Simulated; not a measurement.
System: BaP₂Rh₂, space group I4/mmm (No. 139).

Starting cell:
```xyz
5
Lattice="-1.9609 1.9609 6.2513 1.9609 -1.9609 6.2513 1.9609 1.9609 -6.2513" Properties=species:S:1:pos:R:3 pbc="T T T"
Ba    0.0000    0.0000    0.0000
P     0.0000    0.0000    8.1080
P     0.0000    0.0000    4.3946
Rh    0.0000    1.9609    3.1257
Rh    1.9609    0.0000    3.1257
```

Method: elastic stress-strain coefficients at zero temperature from small strains of the given cell, Voigt order xx yy zz yz xz xy, Cartesian axes of the cell vectors; plane waves with PAW datasets, Γ-centred k mesh. Level: PBEsol, no spin polarisation.

```json
{"setting": "wave cutoff", "value": "420 eV"}
{"setting": "k mesh", "value": "12×12×12"}
{"setting": "occupations", "value": "Fermi–Dirac"}
{"setting": "smearing width", "value": "0.15 eV"}
{"setting": "ions", "value": "relaxed"}
{"setting": "strain amplitude", "value": "0.005"}
```

Predict the linear compressibility under hydrostatic pressure as a function of direction in the xy, xz and yz planes.

The linear compressibility is 2.66, 2.66 and 5.77 1/TPa along x, y and z. Over all directions E runs from 91 to 175 GPa, a ratio of 1.92. E is 142 GPa along x, 142 GPa along y and 91 GPa along z, and 116 GPa along the body diagonal x + y + z. The Hill averages are K = 92 GPa and G = 48 GPa, Poisson's ratio 0.28; K/G = 1.92, above Pugh's empirical 1.75, a sign of ductile behaviour in a metal.

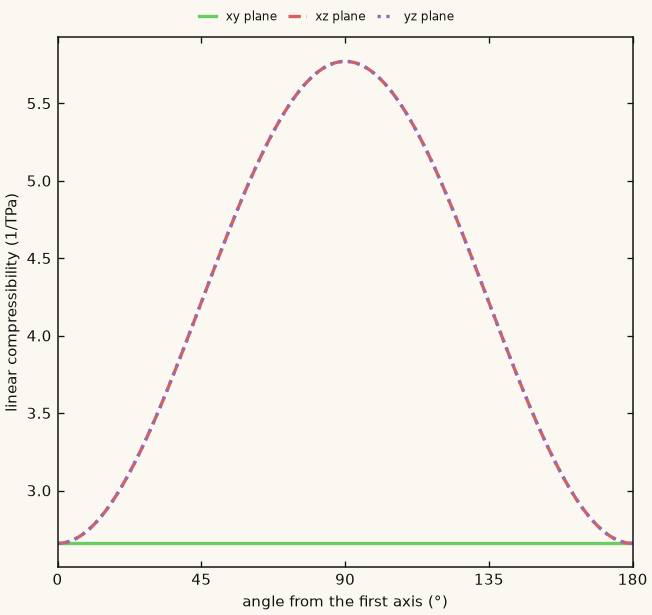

Limits of the calculation: metal sensitive to the k mesh.

The PBEsol elastic-constant run behind this (5 atoms in its input) took 15 min of wall time on 2 threads of Intel Xeon Platinum 8488C (Sapphire Rapids), with a peak memory of 1.5 GiB. The command was `dft run input.yaml --threads 2 --pin off --max-ram 7168MiB --backend cpu --events-out ev --progress --plain --runs-dir out`. The host was shared, and the program was a development build.
